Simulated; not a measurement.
One cell, run at 4 values of the plane-wave cutoff (density cutoff scaled with it).
- system: LiF (Fm-3m, 2 atoms in the cell)
- method: DFT, PBE, all-electron LAPW, scalar-relativistic; 10×10×10 k-mesh, Fermi–Dirac smearing of 0.03 eV
ΔE is the free energy less its value at the largest setting, 400 eV.
Dashed lines or grey bands mark the tolerance: 1 meV/atom and 0.1 GPa.
The pressure holds the program's Pulay correction for the finite basis; without it, low cutoffs would be much further off.
Values: 150 eV, 220 eV, 320 eV and 400 eV.

Q: How do the results converge (to 1 meV/atom and 0.1 GPa)?

A: The free energy is within 1 meV/atom of the largest setting's value from 320 eV on. It is off by +17 meV/atom at 150 eV and +1.4 meV/atom at 220 eV. The pressure is within 0.1 GPa of the largest setting's value from 220 eV on. It is 2.27 GPa at 150 eV and 2.01 GPa at 400 eV. The smaller bases give higher energies, which fall towards the limit as the basis grows.

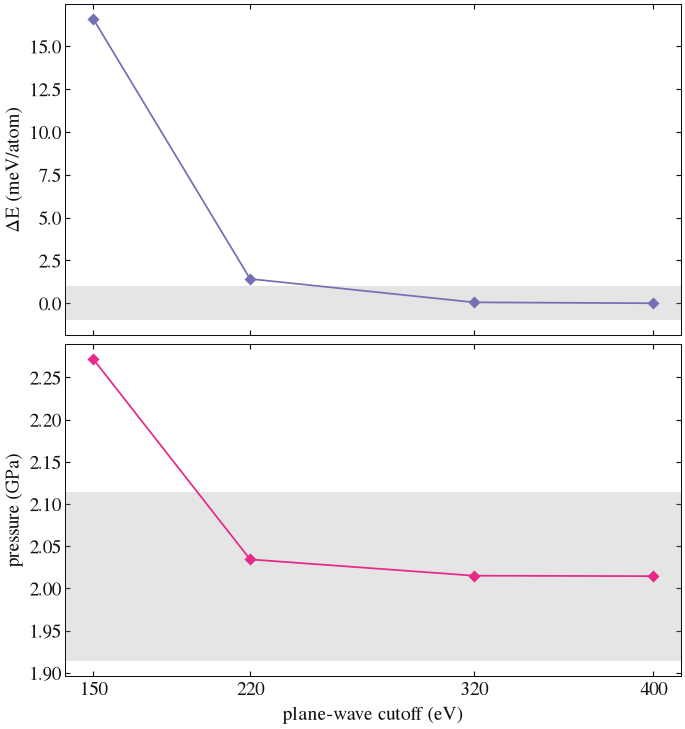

Timing: 4 timed runs behind this (inputs of 2 atoms) took 2 to 3.8 s of wall time each, on one thread of Arm Neoverse V2. Launch command: `dft run input.yaml --threads 1 --pin off --max-ram 2048MiB --backend cpu --events-out ev --progress --plain --runs-dir out`. The hosts were shared, and the program was a development build.
